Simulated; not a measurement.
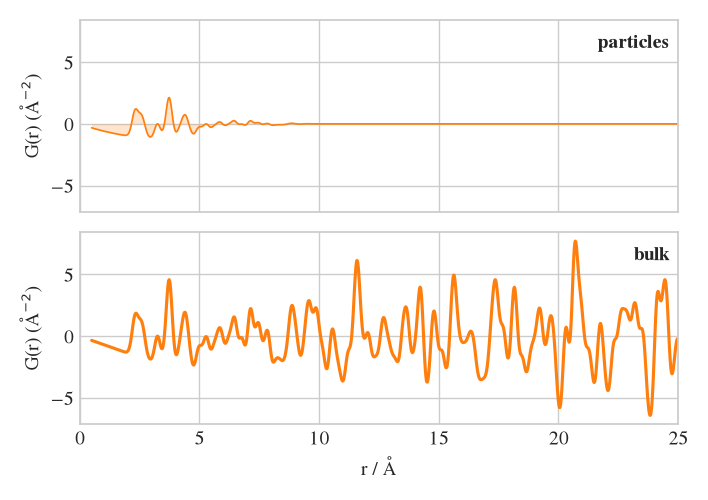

The curve is a calculated X-ray PDF: distances of the static structure, each pair weighted by the product of the atomic numbers (X-ray weights at Q = 0), broadened by Gaussians with σ = 0.12 Å, for spherical particles of ScCuS2 with the bulk structure: the bulk G(r) is multiplied by the envelope of a sphere of diameter D, 1 − 3r/2D + r³/2D³, with no surface relaxation. The number density is 0.0545 atoms per Å³. Structure used: the end point of a relaxation with DFT, PAW plane waves, r2scan+U.

**Estimate the particle diameter.**

About 10 Å (1.0 nm): the signal is half of the bulk amplitude at r ≈ 3.5 Å and vanishes at r = D, fading from view somewhat earlier.

**Roughly how many atoms does one particle hold?**

About 29 (number density 0.0545 Å⁻³ times πD³/6).

Time and hardware: the run behind this (8 atoms in its input) took 3.1 min on 2 threads (processor not recorded). The program was a development build.
